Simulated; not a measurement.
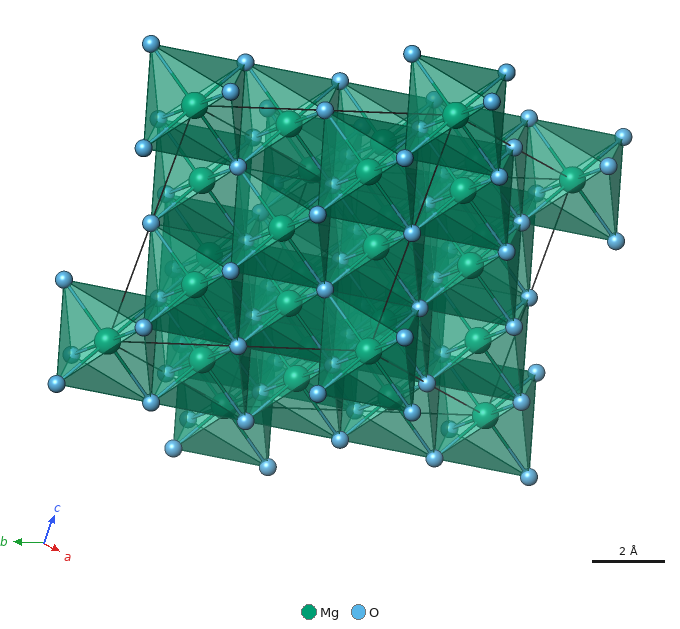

Fig. 1: The structure as given in the input (polyhedral view of the cell of the calculation, seen at an oblique angle; polyhedra are completed across the faces of the cell).

# Geometry relaxation, with input and output: Mg15O16 (charge −2) (part 1 of 2)

The run: geometry relaxation of Mg15O16 (defect cell, 31 atoms in the cell, total charge −2). Method and program: DFT PBE, scalar-relativistic, plane waves, PAW, no spin polarisation.

The structure derives from an entry of the Crystallography Open Database.

Log:
```
Engine: dft, x86_64-unknown-linux-gnu
Pseudopotentials: kind: paw
Pseudopotential: Mg, paw, valence charge 10, recommended cutoff 420 eV (normal), Mg.paw
Pseudopotential: O, paw, valence charge 6, recommended cutoff 420 eV (normal), O.paw
Functional definition: PBE
  parameter kappa = 0.804
  parameter beta = 0.06672455060314922
  exchange = pbe_x(kappa = kappa, mu = beta*pi^2/3)
  correlation = pbe_c(beta = beta)
Crystal: 31 atoms, lattice volume = 307.866 Å³
Basis set: ecut = 420 eV, 6051 PW (Γ), exchange–correlation on 100×100×100 points (8 copies of the dense FFT grid, shifted against one another)
Bands: 155, of which v1, the nominal top of the filled ones, is band 124 counted from 1 (123 counted from 0)
Symmetry: 48 space group operations
Space group: Im-3m (ITA 229), of the structure as read, at distance tolerance 6.8e-5 Å
k-points: 2 of 8
Non-local potential: Mg, projectors of the file, l = 0: 3, l = 1: 2, l = 2: 1
Non-local potential: O, projectors of the file, l = 0: 2, l = 1: 2, l = 2: 1
PAW form: soft (Blöchl's): semilocal exchange-correlation on the pseudo side does not see the compensation charge
PAW one-centre angular grid: Mg, 110 points (default); XC on 64 Gauss nodes
PAW one-centre angular grid: O, 110 points (default); XC on 64 Gauss nodes
Initial density: superposition of atomic densities (neutral atoms scaled as one to the charged cell's electrons: chi_scale 0, normalization atom), corrected by the library's trained network
Initial wavefunctions: pseudopotential atomic-orbital guess
Functional: x = pbe(κ = 0.804, μ = 0.2195149727645171), c = pbe(β = 0.06672455060314922)
SCF iter   1: F=—  HF=-37959.284036 eV  |F-HF|=—  |Δ(HF+E_count)|=         —  Δρ=2.42e-2  dr2=1.29e0  ethr=1.77e-3  ⟨swp⟩=6.0  Hψ=1322  notcnv=0  defer=7
preconditioner: auto → Resta (q_TF=auto, 2.632 Å⁻¹)  ε∞=3.4  [insulator: Δε(μ)=5.540 eV  Ē_g=15.525 eV  σ=0.020 eV  W_gap=1.00  n_scr=86 (ndim 8)  ℏωp=23.9 eV  f_vac=0.010  D(μ)=0.00/eV (n_scr^D=0)  ε∞_Penn≈3.4]
SCF iter   2: F=—  HF=-37958.832723 eV  |F-HF|=—  |Δ(HF+E_count)|=   4.51e-1  Δρ=1.16e-2  dr2=3.15e-1  ethr=5.20e-4  ⟨swp⟩=3.0  Hψ=589  notcnv=0  defer=49
SCF iter   3: F=—  HF=-37958.718229 eV  |F-HF|=—  |Δ(HF+E_count)|=   1.14e-1  Δρ=4.84e-3  dr2=8.15e-2  ethr=1.27e-4  ⟨swp⟩=3.0  Hψ=554  notcnv=0  defer=49
SCF iter   4: F=—  HF=-37958.696277 eV  |F-HF|=—  |Δ(HF+E_count)|=   2.20e-2  Δρ=1.24e-3  dr2=4.22e-3  ethr=3.28e-5  ⟨swp⟩=2.0  Hψ=378  notcnv=0  defer=49
SCF iter   5: F=—  HF=-37958.695956 eV  |F-HF|=—  |Δ(HF+E_count)|=   3.21e-4  Δρ=4.12e-4  dr2=3.39e-4  ethr=1.70e-6  ⟨swp⟩=2.0  Hψ=467  notcnv=0  defer=49
SCF iter   6: F=—  HF=-37958.696118 eV  |F-HF|=—  |Δ(HF+E_count)|=   1.61e-4  Δρ=2.04e-4  dr2=1.05e-4  ethr=1.37e-7  ⟨swp⟩=2.0  Hψ=384  notcnv=0  defer=49
SCF iter   7: F=-37958.696110 eV  HF=-37958.696105 eV  |F-HF|=4.52e-6  |Δ(HF+E_count)|=   1.26e-5  Δρ=3.77e-5  dr2=4.04e-6  ethr=4.03e-9  ⟨swp⟩=17.0  Hψ=2970  notcnv=0
SCF 1 converged in 7 iterations: F = -37958.696110 eV  dr2 = 4.04e-6
  greatest PAW one-centre occupation: 1.000 electrons in one spin orbital (limit 2), on the Mg atom at site 8 (counted from 0), in its partial waves of l = 0
relax step   1: F+E_penalty+E_count = -37958.69610976 eV  Δ(F+E_penalty+E_count) = +0.000e0 eV  max|allowed force component| = 2.016e0 eV/Å  Δτ_max = 0.0000 Å  (7 SCF iters, dr2 threshold 1.00e-5 eV, accepted)
Initial density: handed on by an earlier stage of this run
Initial wavefunctions: those handed on with the density
iter 1 solved again at ethr=3.88e-5 eV; its pass at ethr=3.10e-3 eV (dr2=9.63e-2 eV) is discarded
SCF iter   1: F=—  HF=-37959.875870 eV  |F-HF|=—  |Δ(HF+E_count)|=         —  Δρ=8.15e-3  dr2=9.48e-2  ethr=3.88e-5  ⟨swp⟩=2.5  Hψ=993  notcnv=0  defer=49
preconditioner: auto → Resta (q_TF=auto, 2.632 Å⁻¹)  ε∞=3.4  [insulator: Δε(μ)=5.682 eV  Ē_g=15.599 eV  σ=0.020 eV  W_gap=1.00  n_scr=86 (ndim 8)  ℏωp=23.9 eV  f_vac=0.013  D(μ)=0.00/eV (n_scr^D=0)  ε∞_Penn≈3.4]
SCF iter   2: F=—  HF=-37959.864495 eV  |F-HF|=—  |Δ(HF+E_count)|=   1.14e-2  Δρ=3.47e-3  dr2=1.58e-2  ethr=3.82e-5  ⟨swp⟩=2.0  Hψ=382  notcnv=0  defer=49
SCF iter   3: F=—  HF=-37959.865536 eV  |F-HF|=—  |Δ(HF+E_count)|=   1.04e-3  Δρ=1.72e-3  dr2=4.27e-3  ethr=6.39e-6  ⟨swp⟩=2.0  Hψ=381  notcnv=0  defer=49
SCF iter   4: F=—  HF=-37959.866271 eV  |F-HF|=—  |Δ(HF+E_count)|=   7.35e-4  Δρ=2.42e-4  dr2=1.45e-4  ethr=1.72e-6  ⟨swp⟩=2.0  Hψ=388  notcnv=0  defer=49
SCF iter   5: F=—  HF=-37959.866272 eV  |F-HF|=—  |Δ(HF+E_count)|=   1.17e-6  Δρ=1.21e-4  dr2=3.32e-5  ethr=4.03e-8  ⟨swp⟩=16.0  Hψ=2744  notcnv=0
SCF iter   6: F=-37959.866270 eV  HF=-37959.866270 eV  |F-HF|=4.22e-7  |Δ(HF+E_count)|=   2.12e-6  Δρ=2.51e-5  dr2=1.92e-6  ethr=1.34e-8  ⟨swp⟩=12.0  Hψ=2546  notcnv=0
SCF 2 converged in 6 iterations: F = -37959.866270 eV  dr2 = 1.92e-6
  greatest PAW one-centre occupation: 1.000 electrons in one spin orbital (limit 2), on the Mg atom at site 12 (counted from 0), in its partial waves of l = 0
relax step   2: F+E_penalty+E_count = -37959.86627019 eV  Δ(F+E_penalty+E_count) = -1.170e0 eV  max|allowed force component| = 3.903e-1 eV/Å  Δτ_max = 0.1048 Å  (6 SCF iters, dr2 threshold 1.00e-4 eV, accepted)
SCF iter   1: F=—  HF=-37959.949566 eV  |F-HF|=—  |Δ(HF+E_count)|=         —  Δρ=2.90e-3  dr2=1.12e-2  ethr=3.59e-5  ⟨swp⟩=5.0  Hψ=644  notcnv=0  defer=49
preconditioner: auto → Resta (q_TF=auto, 2.632 Å⁻¹)  ε∞=3.4  [insulator: Δε(μ)=5.706 eV  Ē_g=15.593 eV  σ=0.020 eV  W_gap=1.00  n_scr=86 (ndim 8)  ℏωp=23.9 eV  f_vac=0.013  D(μ)=0.00/eV (n_scr^D=0)  ε∞_Penn≈3.4]
SCF iter   2: F=—  HF=-37959.949492 eV  |F-HF|=—  |Δ(HF+E_count)|=   7.32e-5  Δρ=1.41e-3  dr2=2.48e-3  ethr=4.52e-6  ⟨swp⟩=2.0  Hψ=473  notcnv=0  defer=49
SCF iter   3: F=—  HF=-37959.949778 eV  |F-HF|=—  |Δ(HF+E_count)|=   2.85e-4  Δρ=5.97e-4  dr2=6.27e-4  ethr=1.00e-6  ⟨swp⟩=2.0  Hψ=362  notcnv=0  defer=49
SCF iter   4: F=—  HF=-37959.949811 eV  |F-HF|=—  |Δ(HF+E_count)|=   3.29e-5  Δρ=8.27e-5  dr2=2.14e-5  ethr=2.53e-7  ⟨swp⟩=2.0  Hψ=370  notcnv=0  defer=49
SCF iter   5: F=-37959.949817 eV  HF=-37959.949820 eV  |F-HF|=2.78e-6  |Δ(HF+E_count)|=   9.64e-6  Δρ=5.08e-5  dr2=6.44e-6  ethr=3.84e-9  ⟨swp⟩=16.5  Hψ=3037  notcnv=0
SCF 3 converged in 5 iterations: F = -37959.949817 eV  dr2 = 6.44e-6
relax step   3: F+E_penalty+E_count = -37959.94981746 eV  Δ(F+E_penalty+E_count) = -8.355e-2 eV  max|allowed force component| = 5.298e-2 eV/Å  Δτ_max = 0.0210 Å  (5 SCF iters, dr2 threshold 9.52e-6 eV, accepted)
SCF iter   1: F=—  HF=-37959.951893 eV  |F-HF|=—  |Δ(HF+E_count)|=         —  Δρ=6.50e-4  dr2=6.76e-4  ethr=2.81e-6  ⟨swp⟩=3.0  Hψ=525  notcnv=0  defer=49
preconditioner: auto → Resta (q_TF=auto, 2.632 Å⁻¹)  ε∞=3.4  [insulator: Δε(μ)=5.694 eV  Ē_g=15.583 eV  σ=0.020 eV  W_gap=1.00  n_scr=86 (ndim 8)  ℏωp=23.9 eV  f_vac=0.013  D(μ)=0.00/eV (n_scr^D=0)  ε∞_Penn≈3.4]
SCF iter   2: F=—  HF=-37959.951875 eV  |F-HF|=—  |Δ(HF+E_count)|=   1.81e-5  Δρ=3.32e-4  dr2=1.81e-4  ethr=2.73e-7  ⟨swp⟩=1.0  Hψ=358  notcnv=0  defer=49
SCF iter   3: F=—  HF=-37959.951913 eV  |F-HF|=—  |Δ(HF+E_count)|=   3.86e-5  Δρ=1.22e-4  dr2=3.39e-5  ethr=7.30e-8  ⟨swp⟩=2.0  Hψ=447  notcnv=0  defer=49
SCF iter   4: F=—  HF=-37959.951737 eV  |F-HF|=—  |Δ(HF+E_count)|=   1.76e-4  Δρ=2.07e-5  dr2=1.12e-6  ethr=1.37e-8  ⟨swp⟩=2.0  Hψ=381  notcnv=0  defer=49
SCF iter   5: F=—  HF=-37959.951738 eV  |F-HF|=—  |Δ(HF+E_count)|=   8.56e-7  Δρ=9.66e-6  dr2=2.81e-7  ethr=4.53e-10  ⟨swp⟩=2.5  Hψ=371  notcnv=0  defer=49
SCF iter   6: F=-37959.951738 eV  HF=-37959.951738 eV  |F-HF|=2.62e-9  |Δ(HF+E_count)|=   6.97e-8  Δρ=3.60e-6  dr2=3.83e-8  ethr=4.03e-11  ⟨swp⟩=14.5  Hψ=2069  notcnv=0
SCF 4 converged in 6 iterations: F = -37959.951738 eV  dr2 = 3.83e-8
relax step   4: F+E_penalty+E_count = -37959.95173799 eV  Δ(F+E_penalty+E_count) = -1.921e-3 eV  max|allowed force component| = 1.114e-2 eV/Å  Δτ_max = 0.0062 Å  (6 SCF iters, accepted)
```

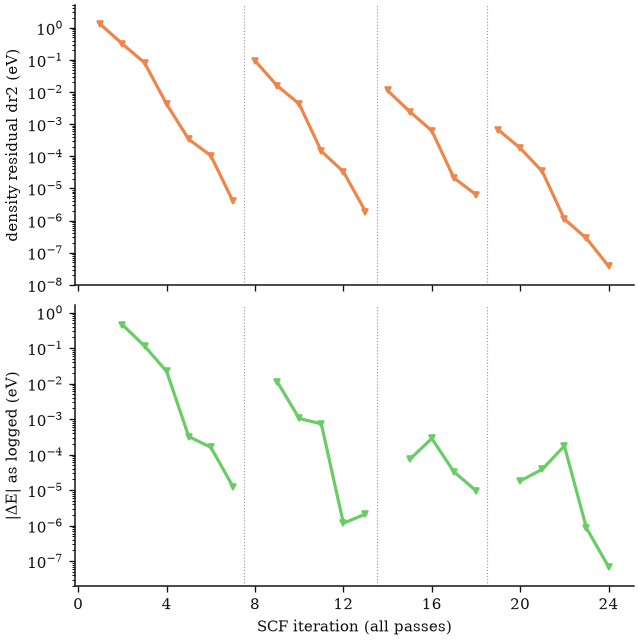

Fig. 2: Convergence of the self-consistent field: density residual dr2 and size of the energy change against the SCF iteration. The dotted lines part the SCF passes of the relaxation: geometry steps, rejected trials and re-solves on a re-selected basis. The passes take 7, 6, 5 and 6 iterations.

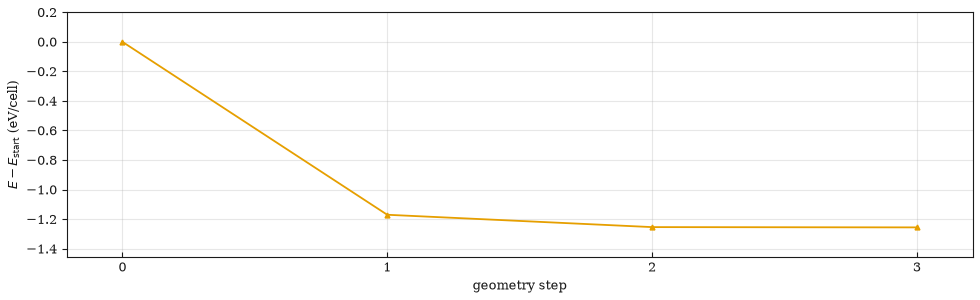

Fig. 3: Progress of the relaxation, step by step (the first geometry is step 0 here and step 1 in the log).

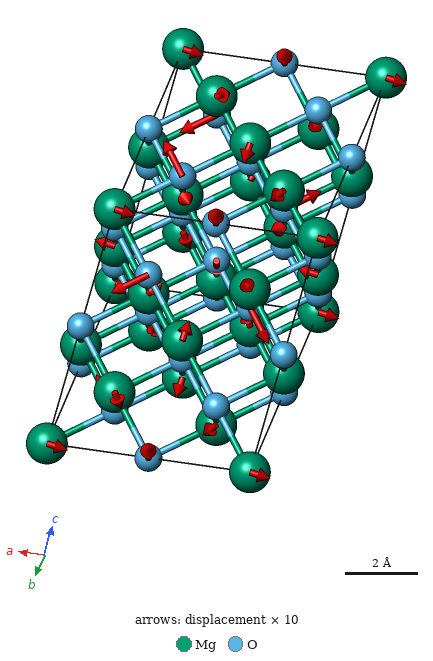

Fig. 4: The starting structure with the displacements as red arrows, magnified 10 times (ball-and-stick view of the cell of the calculation, seen at an oblique angle). The largest moves, 0.12 Å, are those of O17, O18, O27, O28, O29 and O31. By element the largest moves are O 0.12 Å, Mg 0.06 Å. The cell stays as it was. Among the contacts that change: Mg13–O17 2.127 → 2.008 Å, Mg10–O20 2.127 → 2.171 Å, Mg10–O27 2.127 → 2.089 Å. Among the angles that change: O17–Mg6–O18 90.0° → 98.9°, Mg1–O17–Mg6 180.0° → 171.1°, O17–Mg6–O25 180.0° → 174.4°. Over 3 geometry steps the energy falls by 1.256 eV per cell of the calculation. The largest force component goes from 2 to 0.011 eV/Å. (Atoms are counted from 1 in the order of the input.)

```
SCF converged after 6 iterations
Free energy (F): -37959.951738 eV
Harris-Foulkes:  -37959.951738 eV  (|F-HF|=2.62e-9)
Internal energy: -37959.951738 eV  (E = F + TS)
E sigma→0 (E₀):  -37959.951738 eV
Fermi energy:    10.098143 eV
--- Per-component energies (eV) ---
  E_band       = -4618.749512
  E_kinetic    = 4024.166454
  E_local      = -25652.090577  (includes V_loc(G=0)·N_el)
  E_nonlocal   = 2193.614260
  E_hartree    = 8962.796725
  E_xc         = -1666.043684
  E_vxc        = -2134.688512  (∫ρ·V_xc dr)
  E_paw        = -6910.307397  (= ΣΔE_a)
  E_vpaw       = -975.387846  (= ΣTr[D̂ρ^β])
  E_aug_tail   = 0.039820  (compensation charges beyond the density's cutoff)
  E_ewald      = -18912.127339
  E_smearing   = -0.000000  (= −TS)
  E_closure    = 0.000000  (closes the sum)
  E_deformation_potential = -34.053106  (in the stress; not in F)
  Σ components = -37959.951738   (vs F -37959.951738, Δ=0.00e0)
--- Forces (eV/Å), atoms counted from 1 ---
  atom   1  Mg    -0.00399732    -0.00000000    -0.00399732
  atom   2  Mg     0.00399732     0.00000000     0.00399732
  atom   3  Mg     0.00000000    -0.00399732     0.00399732
  atom   4  Mg    -0.00399732     0.00399732    -0.00000000
  atom   5  Mg    -0.00000000    -0.00000000    -0.00000000
  atom   6  Mg    -0.00399732    -0.00000000     0.00399732
  atom   7  Mg    -0.00000000     0.00399732     0.00399732
  atom   8  Mg    -0.00399732    -0.00399732     0.00000000
  atom   9  Mg    -0.00000000     0.00000000     0.00000000
  atom  10  Mg     0.00000000    -0.00399732    -0.00399732
  atom  11  Mg     0.00399732     0.00000000    -0.00399732
  atom  12  Mg     0.00399732    -0.00399732     0.00000000
  atom  13  Mg    -0.00000000     0.00000000     0.00000000
  atom  14  Mg    -0.00000000     0.00399732    -0.00399732
  atom  15  Mg     0.00399732     0.00399732     0.00000000
  atom  16  O      0.00000000    -0.00000000    -0.00000000
  atom  17  O     -0.01114246    -0.00000000     0.00000000
  atom  18  O      0.00000000     0.00000000     0.01114246
  atom  19  O      0.00000000    -0.00000000    -0.00000000
  atom  20  O     -0.00000000    -0.00000000     0.00000000
  atom  21  O     -0.00000000    -0.00000000     0.00000000
  atom  22  O     -0.00000000    -0.00000000    -0.00000000
  atom  23  O      0.00000000     0.00000000    -0.00000000
  atom  24  O     -0.00000000     0.00000000    -0.00000000
  atom  25  O     -0.00000000     0.00000000    -0.00000000
  atom  26  O      0.00000000     0.00000000     0.00000000
  atom  27  O     -0.00000000     0.00000000    -0.01114246
  atom  28  O      0.00000000    -0.01114246     0.00000000
  atom  29  O      0.01114246     0.00000000     0.00000000
  atom  30  O      0.00000000    -0.00000000     0.00000000
  atom  31  O     -0.00000000     0.01114246    -0.00000000
  max |Σ_I F_I| component: 5.20e-18 eV/Å
--- Band table (eV) ---
  k-point 0: bands = ["-65.5342", "-65.5333", "-65.5333", "-65.5333", "-65.5302", "-65.5302", "-65.5302", "-65.5293", "-65.5293", "-65.5293", "-65.5293", "-65.5293", "-64.8935", "-64.8935", "-64.8935", "-32.3400", "-32.3357", "-32.3357", "-32.3357", "-32.3084", "-32.3084", "-32.3084", "-32.3029", "-32.3029", "-32.3029", "-32.3010", "-32.3010", "-32.2934", "-32.2914", "-32.2914", "-32.2914", "-32.2902", "-32.2902", "-32.2858", "-32.2858", "-32.2858", "-32.2828", "-32.2828", "-32.2828", "-32.2672", "-32.2672", "-32.2672", "-32.2667", "-32.2667", "-32.2667", "-32.2650", "-32.2650", "-32.2635", "-32.2635", "-32.2635", "-32.2615", "-31.6701", "-31.6701", "-31.6701", "-31.6695", "-31.6695", "-31.6695", "-31.6260", "-31.6249", "-31.6249", "-9.4519", "-9.4519", "-9.4519", "-9.3324", "-8.7843", "-8.7843", "-8.7843", "-8.4925", "-8.4925", "-8.4925", "-8.4570", "-8.2858", "-8.2858", "-8.2579", "-8.2579", "-8.2579", "3.3175", "3.3175", "3.3175", "3.4081", "3.4081", "3.4875", "3.4875", "3.4875", "3.6967", "3.6967", "3.6967", "4.0708", "4.5518", "4.5780", "4.5780", "4.5780", "5.1671", "5.1671", "5.1671", "5.3211", "5.3211", "5.3211", "5.5593", "5.5593", "5.7018", "5.8287", "5.8287", "5.8287", "6.1246", "6.1246", "6.1246", "6.2459", "6.2459", "6.3012", "6.3595", "6.3595", "6.3595", "6.3853", "6.3853", "6.3853", "6.9188", "6.9188", "6.9188", "7.0861", "7.0861", "7.0861", "7.2508", "7.2508", "14.0836", "14.0836", "14.0836", "14.2196", "16.7458", "16.7458", "16.7458", "16.7723", "16.7723", "16.7723", "16.8105", "16.9126", "16.9126", "16.9358", "16.9358", "16.9358", "18.3837", "18.3837", "18.4958", "18.4958", "18.4958", "18.5664", "18.7316", "18.7316", "18.7316", "18.7870", "18.7870", "18.7870", "19.6499", "19.8210", "19.8210"]
```

Timing: the PBE relaxation behind this (31 atoms in its input) took 17 s (wall time) on 4 threads of Intel Xeon Platinum 8259CL (Skylake/Cascade Lake), with a peak memory of 0.8 GiB. Launch command: `dft run input.yaml --threads 4 --pin off --max-ram 10240MiB --backend cpu --events-out ev --progress --plain --runs-dir out`. The host was shared with other jobs. The program was a development build.
